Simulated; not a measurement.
The cell of TaO₂F (P4/mmm). The cell is taken from coordinates from a relaxation with DFT, HSE06, plane waves, PAW.

```
Ta O F
1.0
     3.84760    0.00000    0.00000
     0.00000    3.84760    0.00000
     0.00000    0.00000    4.07200
Ta O F
1 2 1
Direct
  0.00000 0.00000 0.00000
  0.00000 0.50000 0.00000
  0.50000 0.00000 0.00000
  0.00000 0.00000 0.50000
```

At each point the valence sum V of a Mg2+ ion is computed from the anions within 5 Å (s = exp((R0 − d)/b), R0 fitted to published crystal structures with b = 0.37 Å; R0: Mg2+–F 1.573 Å, Mg2+–O 1.677 Å). Points too close to the other cations are excluded (2.2 Å from Ta). Mg2+ is a guest here, not part of the formula. This is an empirical screen for pathways, not an energy calculation.

> Along which directions could Mg2+ move by this screen?

Already below about 0.06 v.u. the regions form a two-dimensional network in layers parallel to (001). From a mismatch of about 0.10 v.u. the regions form a three-dimensional network. These are grid estimates, good to about 0.1 v.u.

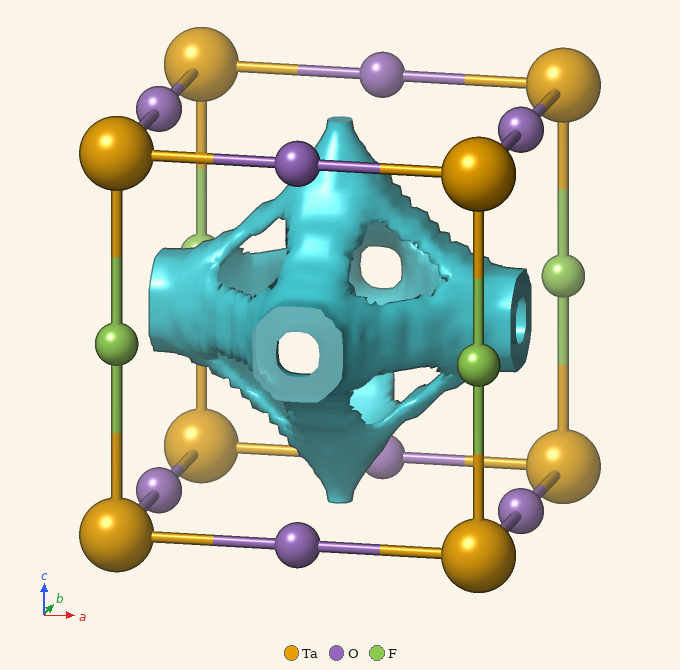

Bond-valence mismatch map for Mg2+ in TaO₂F (P4/mmm): the teal surface encloses the points where |V − 2| < 0.2 v.u. (1×1×1 cells, view slightly off an axis). Pale faces close the region where the drawn box cuts it. At this level they form a three-dimensional network.

The HSE06 relaxation behind this (4 atoms in its input) took 33 s of wall time on 2 threads of Intel Xeon 6975P-C (Granite Rapids). The command was `dft run input.yaml --threads 2 --pin off --max-ram 2211MiB --backend cpu --events-out ev --progress --plain --runs-dir out`. The host was shared, so the time is rough. The program was a development build.
